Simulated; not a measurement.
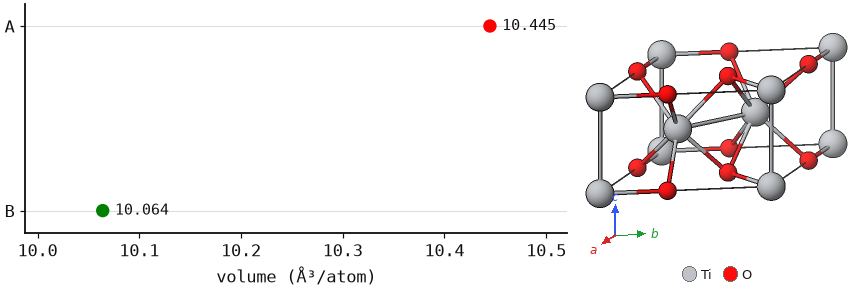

Plotted: volume by functional for TiO, space group P-62m (No. 189). The labels are replaced by letters. In alphabetical order the cases are: PBE; PBEsol. The conventional cell is drawn beside the plot.

Starting cell:
```cif
data_structure
_symmetry_space_group_name_H-M 'P 1'
_symmetry_Int_Tables_number 1
_cell_length_a 4.9891
_cell_length_b 4.9891
_cell_length_c 2.8733
_cell_angle_alpha 90.000
_cell_angle_beta 90.000
_cell_angle_gamma 120.000
_cell_volume 61.94
loop_
_atom_site_label
_atom_site_type_symbol
_atom_site_fract_x
_atom_site_fract_y
_atom_site_fract_z
_atom_site_occupancy
Ti1 Ti 0.66667 0.33333 0.50000 1
Ti2 Ti 0.33333 0.66667 0.50000 1
Ti3 Ti 0.00000 0.00000 0.00000 1
O1 O 0.60556 0.60556 0.00000 1
O2 O 0.39444 0.00000 0.00000 1
O3 O 0.00000 0.39444 0.00000 1
```

Method: volume and cell lengths of one structure relaxed by several density functionals; plane waves with PAW datasets, Γ-centred k mesh. All runs: no spin polarisation.

| setting | value |
| --- | --- |
| occupations | Gaussian |
| smearing width | 0.1 eV |

The space group named is that of the starting cell.

> Which letter stands for which functional?

A: PBE (10.4 Å³/atom); B: PBEsol (10.1 Å³/atom).

Note: no spin polarisation, a magnetic state may lie lower.

Wall-clock times with 6 atoms in the input, where recorded: PBEsol cell relaxation, 2.7 min on one thread of Intel Xeon Platinum 8488C (Sapphire Rapids); PBE cell relaxation, 3.1 min on 2 threads of Intel Xeon at 2.5 GHz (Skylake/Cascade Lake). Each time covers all that its run computed. The hosts were shared, so the times are rough. The program was a development build.
